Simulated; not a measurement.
**Geometry relaxation of Cu (part 3 of 3)**

Cu (slab, 28 atoms in the cell); DFT PBE+D3(BJ), scalar-relativistic, plane waves, PAW, no spin polarisation; cutoff 420 eV, 6×4×1 k-mesh, Gaussian smearing of 0.1 eV. The structure derives from an entry of the Crystallography Open Database. The input holds or restrains some coordinates.

### Output, continued
```
  k-point 13: bands = ["-110.0139", "-110.0139", "-110.0137", "-110.0137", "-110.0033", "-110.0033", "-110.0031", "-110.0031", "-109.9682", "-109.9682", ... 110 levels left out ..., "-2.4689", "-2.4689", "-1.9494", "-1.9494", "-1.8253", "-1.8253", "-1.7846", "-1.7846", "-1.7364", "-1.7364", "-1.4804", "-1.4804", "-1.4356", "-1.4356", "-1.4141", "-1.4141", "-1.3650", "-1.3650", "-1.2946", "-1.2946", "-1.2501", "-1.2501", "-1.1541", "-1.1541", "-1.0329", "-1.0329", "-1.0184", "-1.0184", "-0.9485",
      "-0.9485", "-0.9098", "-0.9098", "-0.8706", "-0.8706", "-0.8108", "-0.8108", "-0.7110", "-0.7110", "-0.6960", "-0.6960", "-0.6431", "-0.6431", "-0.6207", "-0.6207", "-0.5975", "-0.5975", "-0.5258", "-0.5258", "-0.5196", "-0.5196", "-0.4511", "-0.4511", "-0.4136", "-0.4136", "-0.3819", "-0.3819", "-0.3185", "-0.3185", "-0.2727", "-0.2727", "-0.1619", "-0.1619", "-0.1432", "-0.1432", "-0.1118", "-0.1118", "-0.0585", "-0.0585", "-0.0262",
      "-0.0262", "0.0506", "0.0506", "0.1014", "0.1014", "0.1350", "0.1350", "0.1667", "0.1667", "0.1958", "0.1958", "0.2159", "0.2159", "0.2540", "0.2540", "0.3241", "0.3241", "0.3467", "0.3467", "0.3517", "0.3517", "0.3778", "0.3778", "0.3966", "0.3966", "0.4109", "0.4109", "0.4675", "0.4675", "0.5203", "0.5203", "0.5465", "0.5465", "0.5641", "0.5641", "0.6191", "0.6191", "0.6453", "0.6453", "0.6781",
      "0.6781", "0.7292", "0.7292", "0.7682", "0.7682", "0.8271", "0.8271", "0.8430", "0.8430", "0.8820", "0.8820", "0.9060", "0.9060", "0.9441", "0.9441", "0.9584", "0.9584", "0.9995", "0.9995", "1.0437", "1.0437", "1.0776", "1.0776", "1.1267", "1.1267", "1.1820", "1.1820", "1.1824", "1.1824", "1.3186", "1.3186", "1.7007", "1.7007", "1.7115", "1.7115", "2.2325", "2.2325", "2.7486", "2.7486", "3.5401",
      "3.5401", "4.1049", "4.1049", "4.2196", "4.2196", "4.7357", "4.7357", "5.3176", "5.3176", "5.8465", "5.8465", "6.2089", "6.2089", "6.9635", "6.9635", "7.3676", "7.3676", "7.8410", "7.8410", "8.5301", "8.5301", "8.6021", "8.6021", "9.0647", "9.0647", "9.2667", "9.2667", "9.3476", "9.3476", "9.5102", "9.5102", "9.5368", "9.5368", "9.6618", "9.6618", "9.9142", "9.9142", "10.2633", "10.2633", "10.6317",
      "10.6317", "10.6794", "10.6794", "10.8572", "10.8572", "10.9308", "10.9308", "11.3011", "11.3011", "11.4797", "11.4797"]
--- Relaxed structure (4 steps of the walk, 4 accepted, 0 SCFs on fresh bases) ---
  F+E_penalty+E_count = -185508.11528444 eV   max|allowed force component| = 9.610e-3 eV/Å
  atoms:
    - { symbol: Cu, position: [0.13636363634999996, 0.7727272727, 0.362529285] }
    - { symbol: Cu, position: [0.13636363635, 0.2727272727, 0.362529285] }
    - { symbol: Cu, position: [0.63636363635, 0.7727272727, 0.362529285] }
    - { symbol: Cu, position: [0.6363636363500002, 0.2727272727, 0.362529285] }
    - { symbol: Cu, position: [0.27272727275, 0.5454545455000002, 0.4083528567] }
    - { symbol: Cu, position: [0.27272727275, 0.0454545455, 0.4083528567] }
    - { symbol: Cu, position: [0.7727272727500001, 0.5454545455, 0.4083528567] }
    - { symbol: Cu, position: [0.7727272727500001, 0.0454545455, 0.4083528567] }
    - { symbol: Cu, position: [0.4090909091, 0.31818181819999997, 0.45417642830000005] }
    - { symbol: Cu, position: [0.4090909091, 0.8181818182, 0.45417642830000005] }
    - { symbol: Cu, position: [0.9090909091000001, 0.3181818182, 0.45417642830000005] }
    - { symbol: Cu, position: [0.9090909091000001, 0.8181818181999999, 0.45417642830000005] }
    - { symbol: Cu, position: [0.5445859952426977, 0.0888475540145666, 0.5013694647596588] }
    - { symbol: Cu, position: [0.5445859952426977, 0.5888475540145667, 0.5013694647596588] }
    - { symbol: Cu, position: [0.044585995242697685, 0.08884755401456661, 0.5013694647596588] }
    - { symbol: Cu, position: [0.04458599524269771, 0.5888475540145666, 0.5013694647596588] }
    - { symbol: Cu, position: [0.6795283050888699, 0.85847261581079, 0.5466598267322752] }
    - { symbol: Cu, position: [0.6795283050888699, 0.35847261581079, 0.5466598267322752] }
    - { symbol: Cu, position: [0.17952830508886994, 0.85847261581079, 0.5466598267322752] }
    - { symbol: Cu, position: [0.17952830508886997, 0.35847261581079004, 0.5466598267322752] }
    - { symbol: Cu, position: [0.8166775966989073, 0.6325921630176903, 0.5953805992260971] }
    - { symbol: Cu, position: [0.8166775966989073, 0.13259216301769017, 0.5953805992260971] }
    - { symbol: Cu, position: [0.31667759669890727, 0.6325921630176903, 0.5953805992260971] }
    - { symbol: Cu, position: [0.31667759669890727, 0.1325921630176902, 0.5953805992260971] }
    - { symbol: Cu, position: [0.9528020735829561, 0.40439760754532017, 0.6362774823989734] }
    - { symbol: Cu, position: [0.9528020735829561, 0.9043976075453202, 0.6362774823989734] }
    - { symbol: Cu, position: [0.452802073582956, 0.4043976075453201, 0.6362774823989734] }
    - { symbol: Cu, position: [0.45280207358295604, 0.9043976075453202, 0.6362774823989734] }
```

### Trajectory as extended XYZ (Å, eV, eV/Å), 4 frames, from step=1 to step=4
```
28
Lattice="5.0394 0.0000 0.0000 -2.5197 8.3568 0.0000 0.0000 0.0000 23.4464" Properties=species:S:1:pos:R:3:forces:R:3 step=1 energy=-185508.02554
Cu   -1.2598    6.4576    8.5000   -0.0021   0.0011   0.2928
Cu    0.0000    2.2791    8.5000   -0.0021   0.0011   0.2928
Cu    1.2598    6.4576    8.5000   -0.0021   0.0011   0.2928
Cu    2.5197    2.2791    8.5000   -0.0021   0.0011   0.2928
Cu    0.0000    4.5583    9.5744   -0.0012   0.0001  -0.3521
Cu    1.2598    0.3799    9.5744   -0.0012   0.0001  -0.3521
Cu    2.5197    4.5583    9.5744   -0.0012   0.0001  -0.3521
Cu    3.7795    0.3799    9.5744   -0.0012   0.0001  -0.3521
Cu    1.2598    2.6590   10.6488   -0.0002   0.0591  -0.1419
Cu    0.0000    6.8374   10.6488   -0.0002   0.0591  -0.1419
Cu    3.7795    2.6590   10.6488   -0.0002   0.0591  -0.1419
Cu    2.5197    6.8374   10.6488   -0.0002   0.0591  -0.1419
Cu    2.5197    0.7597   11.7232    0.0000   0.0000   0.0000
Cu    1.2598    4.9381   11.7232    0.0000   0.0000   0.0000
Cu    0.0000    0.7597   11.7232    0.0000   0.0000   0.0000
Cu   -1.2598    4.9381   11.7232    0.0000   0.0000   0.0000
Cu    1.2598    7.2173   12.7976    0.0002  -0.0591   0.1419
Cu    2.5197    3.0389   12.7976    0.0002  -0.0591   0.1419
Cu   -1.2598    7.2173   12.7976    0.0002  -0.0591   0.1419
Cu    0.0000    3.0389   12.7976    0.0002  -0.0591   0.1419
Cu    2.5197    5.3180   13.8720    0.0012  -0.0001   0.3521
Cu    3.7795    1.1396   13.8720    0.0012  -0.0001   0.3521
Cu    0.0000    5.3180   13.8720    0.0012  -0.0001   0.3521
Cu    1.2598    1.1396   13.8720    0.0012  -0.0001   0.3521
Cu    3.7795    3.4187   14.9464    0.0021  -0.0011  -0.2927
Cu    2.5197    7.5971   14.9464    0.0021  -0.0011  -0.2927
Cu    1.2598    3.4187   14.9464    0.0021  -0.0011  -0.2927
Cu    0.0000    7.5971   14.9464    0.0021  -0.0011  -0.2927
28
Lattice="5.0394 0.0000 0.0000 -2.5197 8.3568 0.0000 0.0000 0.0000 23.4464" Properties=species:S:1:pos:R:3:forces:R:3 step=2 energy=-185508.07274
Cu   -1.2598    6.4576    8.5000   -0.0022   0.0007   0.2954
Cu    0.0000    2.2791    8.5000   -0.0022   0.0007   0.2954
Cu    1.2598    6.4576    8.5000   -0.0022   0.0007   0.2954
Cu    2.5197    2.2791    8.5000   -0.0022   0.0007   0.2954
Cu    0.0000    4.5583    9.5744   -0.0007   0.0074  -0.3186
Cu    1.2598    0.3799    9.5744   -0.0007   0.0074  -0.3186
Cu    2.5197    4.5583    9.5744   -0.0007   0.0074  -0.3186
Cu    3.7795    0.3799    9.5744   -0.0007   0.0074  -0.3186
Cu    1.2598    2.6590   10.6488    0.0005   0.0398  -0.1008
Cu    0.0000    6.8374   10.6488    0.0005   0.0398  -0.1008
Cu    3.7795    2.6590   10.6488    0.0005   0.0398  -0.1008
Cu    2.5197    6.8374   10.6488    0.0005   0.0398  -0.1008
Cu    2.5199    0.7553   11.7339    0.0000   0.0011   0.0004
Cu    1.2601    4.9337   11.7339    0.0000   0.0011   0.0004
Cu    0.0002    0.7553   11.7339    0.0000   0.0011   0.0004
Cu   -1.2596    4.9337   11.7339    0.0000   0.0011   0.0004
Cu    1.2603    7.2063   12.8072    0.0001  -0.0507   0.0705
Cu    2.5201    3.0279   12.8072    0.0001  -0.0507   0.0705
Cu   -1.2594    7.2063   12.8072    0.0001  -0.0507   0.0705
Cu    0.0004    3.0279   12.8072    0.0001  -0.0507   0.0705
Cu    2.5203    5.3096   13.8993    0.0005   0.0029   0.2455
Cu    3.7801    1.1312   13.8993    0.0005   0.0029   0.2455
Cu    0.0006    5.3096   13.8993    0.0005   0.0029   0.2455
Cu    1.2604    1.1312   13.8993    0.0005   0.0029   0.2455
Cu    3.7803    3.4082   14.9382    0.0019  -0.0007  -0.1930
Cu    2.5205    7.5866   14.9382    0.0019  -0.0007  -0.1930
Cu    1.2606    3.4082   14.9382    0.0019  -0.0007  -0.1930
Cu    0.0008    7.5866   14.9382    0.0019  -0.0007  -0.1930
28
Lattice="5.0394 0.0000 0.0000 -2.5197 8.3568 0.0000 0.0000 0.0000 23.4464" Properties=species:S:1:pos:R:3:forces:R:3 step=3 energy=-185508.11528
Cu   -1.2598    6.4576    8.5000   -0.0025  -0.0006   0.3003
Cu    0.0000    2.2791    8.5000   -0.0025  -0.0006   0.3003
Cu    1.2598    6.4576    8.5000   -0.0025  -0.0006   0.3003
Cu    2.5197    2.2791    8.5000   -0.0025  -0.0006   0.3003
Cu    0.0000    4.5583    9.5744    0.0001   0.0207  -0.2592
Cu    1.2598    0.3799    9.5744    0.0001   0.0207  -0.2592
Cu    2.5197    4.5583    9.5744    0.0001   0.0207  -0.2592
Cu    3.7795    0.3799    9.5744    0.0001   0.0207  -0.2592
Cu    1.2598    2.6590   10.6488    0.0022  -0.0154  -0.0521
Cu    0.0000    6.8374   10.6488    0.0022  -0.0154  -0.0521
Cu    3.7795    2.6590   10.6488    0.0022  -0.0154  -0.0521
Cu    2.5197    6.8374   10.6488    0.0022  -0.0154  -0.0521
Cu    2.5205    0.7425   11.7553   -0.0002  -0.0091   0.0025
Cu    1.2607    4.9209   11.7553   -0.0002  -0.0091   0.0025
Cu    0.0008    0.7425   11.7553   -0.0002  -0.0091   0.0025
Cu   -1.2590    4.9209   11.7553   -0.0002  -0.0091   0.0025
Cu    1.2613    7.1741   12.8172    0.0004  -0.0016  -0.0071
Cu    2.5212    2.9957   12.8172    0.0004  -0.0016  -0.0071
Cu   -1.2584    7.1741   12.8172    0.0004  -0.0016  -0.0071
Cu    0.0015    2.9957   12.8172    0.0004  -0.0016  -0.0071
Cu    2.5216    5.2865   13.9595   -0.0003   0.0022   0.0097
Cu    3.7814    1.1081   13.9595   -0.0003   0.0022   0.0097
Cu    0.0019    5.2865   13.9595   -0.0003   0.0022   0.0097
Cu    1.2618    1.1081   13.9595   -0.0003   0.0022   0.0097
Cu    3.7826    3.3795   14.9184    0.0003   0.0035   0.0065
Cu    2.5227    7.5579   14.9184    0.0003   0.0035   0.0065
Cu    1.2629    3.3795   14.9184    0.0003   0.0035   0.0065
Cu    0.0030    7.5579   14.9184    0.0003   0.0035   0.0065
28
Lattice="5.0394 0.0000 0.0000 -2.5197 8.3568 0.0000 0.0000 0.0000 23.4464" Properties=species:S:1:pos:R:3:forces:R:3 step=4 energy=-185508.11528
Cu   -1.2598    6.4576    8.5000   -0.0025  -0.0007   0.3003
Cu    0.0000    2.2791    8.5000   -0.0025  -0.0007   0.3003
Cu    1.2598    6.4576    8.5000   -0.0025  -0.0007   0.3003
Cu    2.5197    2.2791    8.5000   -0.0025  -0.0007   0.3003
Cu    0.0000    4.5583    9.5744    0.0001   0.0207  -0.2593
Cu    1.2598    0.3799    9.5744    0.0001   0.0207  -0.2593
Cu    2.5197    4.5583    9.5744    0.0001   0.0207  -0.2593
Cu    3.7795    0.3799    9.5744    0.0001   0.0207  -0.2593
Cu    1.2598    2.6590   10.6488    0.0022  -0.0154  -0.0521
Cu    0.0000    6.8374   10.6488    0.0022  -0.0154  -0.0521
Cu    3.7795    2.6590   10.6488    0.0022  -0.0154  -0.0521
Cu    2.5197    6.8374   10.6488    0.0022  -0.0154  -0.0521
Cu    2.5205    0.7425   11.7553   -0.0002  -0.0091   0.0023
Cu    1.2607    4.9209   11.7553   -0.0002  -0.0091   0.0023
Cu    0.0008    0.7425   11.7553   -0.0002  -0.0091   0.0023
Cu   -1.2590    4.9209   11.7553   -0.0002  -0.0091   0.0023
Cu    1.2613    7.1741   12.8172    0.0004  -0.0015  -0.0072
Cu    2.5212    2.9957   12.8172    0.0004  -0.0015  -0.0072
Cu   -1.2584    7.1741   12.8172    0.0004  -0.0015  -0.0072
Cu    0.0015    2.9957   12.8172    0.0004  -0.0015  -0.0072
Cu    2.5216    5.2865   13.9595   -0.0003   0.0024   0.0096
Cu    3.7814    1.1081   13.9595   -0.0003   0.0024   0.0096
Cu    0.0019    5.2865   13.9595   -0.0003   0.0024   0.0096
Cu    1.2618    1.1081   13.9595   -0.0003   0.0024   0.0096
Cu    3.7826    3.3795   14.9184    0.0003   0.0036   0.0063
Cu    2.5227    7.5579   14.9184    0.0003   0.0036   0.0063
Cu    1.2629    3.3795   14.9184    0.0003   0.0036   0.0063
Cu    0.0030    7.5579   14.9184    0.0003   0.0036   0.0063
```

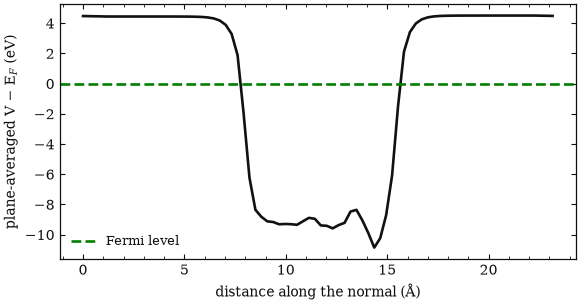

Plane average of the electrostatic potential energy of an electron across the cell, from the Fermi level. The vacuum level lies 4.51 eV above the Fermi level on the upper side and 4.45 eV on the lower.

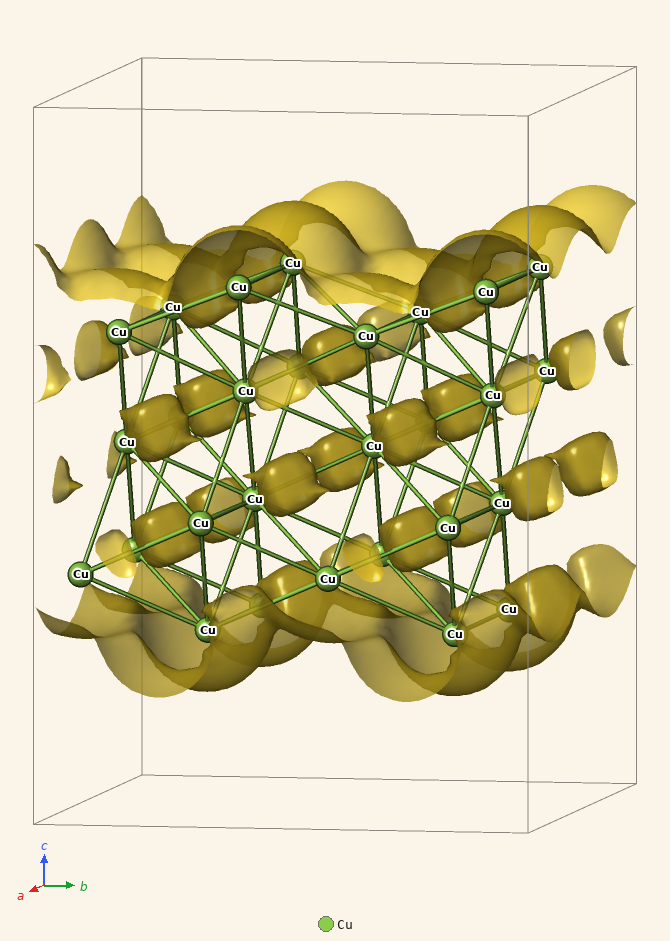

Isosurface of the valence electron density at 0.2 e/Å³ (yellow), seen slightly off an axis. Sticks mark near contacts. At this value the density is joined into sheets; it holds about 100 % of the electrons treated as valence (semicore included). On the grid the lowest density along these lines, outside the cores, is 0.31 e/Å³ (Cu–Cu, 2.47 Å), 0.29 e/Å³ (Cu–Cu, 2.52 Å) and 0.27 e/Å³ (Cu–Cu, 2.56 Å). The fields are those of the smooth PAW valence density.

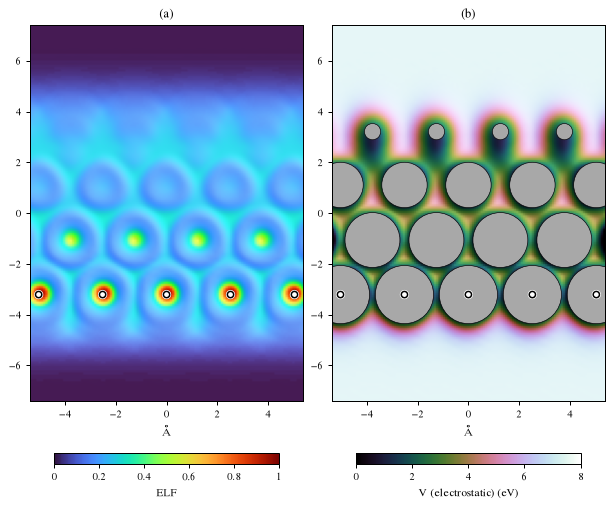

(a) ELF; (b) electrostatic potential energy of an electron on the (010) plane of the calculation cell, a cut from vacuum to vacuum. Circles mark the nuclei in the plane (Cu). Grey discs, where drawn, cover atomic cores. Cu–Cu (2.52 Å): the ELF is about 0.25 at the midpoint (no shared electron pair). The strong features right at Cu lie inside the PAW spheres (semicore, d or f shells) and say nothing about bonding.

### Results in brief

```csv
quantity,value
outcome,converged under the restraints of the input
electrons treated,532
free energy,−185508.1153 eV
"work function, top face",4.51 eV
"work function, bottom face",4.45 eV
Fermi energy,2.679 eV
gap on the k-point mesh,none (metallic)
final volume,987.40 Å³
work function (upper face),4.51 eV
"largest force (length of the vector) at the end, held atoms and coordinates included",0.300 eV/Å
hardware,"8 threads of Arm Neoverse V1, 24 GiB of memory available, shared host"
wall time,9.2 min (CPU time 73 min)
peak memory,11 GiB
```

### Notes

The program warns: the k-point mesh lowers the symmetry that the run can use.
